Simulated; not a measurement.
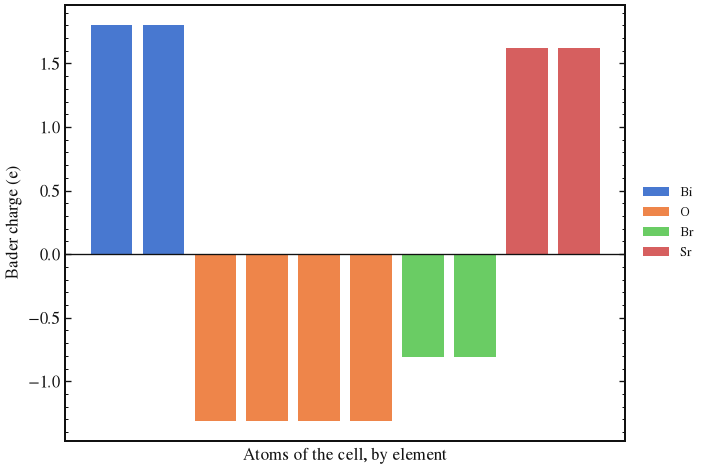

Bader charges of the atoms (positive: electrons lost).

Structure: SrBiBrO$_{2}$, space group Cmcm (No. 63), 10 atoms in the cell, a database entry, rescaled; a = 5.78 Å, b = 7.04 Å, c = 5.66 Å, α = 90.00°, β = 90.00°, γ = 65.79°.

DFT with PBE0, PAW plane waves, no spin polarisation, 2×2×2 k mesh, Fermi-Dirac smearing of 0.1 eV.

Q: What are the charges by element?

A: The Bader charges are Bi +1.81 e, Sr +1.62 e, Br −0.81 e and O −1.31 e. Summed over the cell, Bi gives up most (3.6 e) and O takes most (5.2 e).

The atoms aren't at rest in this cell (largest force 1.5 eV/Å), so the relaxed material can differ. Spin-orbit coupling is left out, which matters for Bi.

Run time: the run behind this (10 atoms in its input) took 70 s on 2 threads (processor not recorded). The program was a development build.
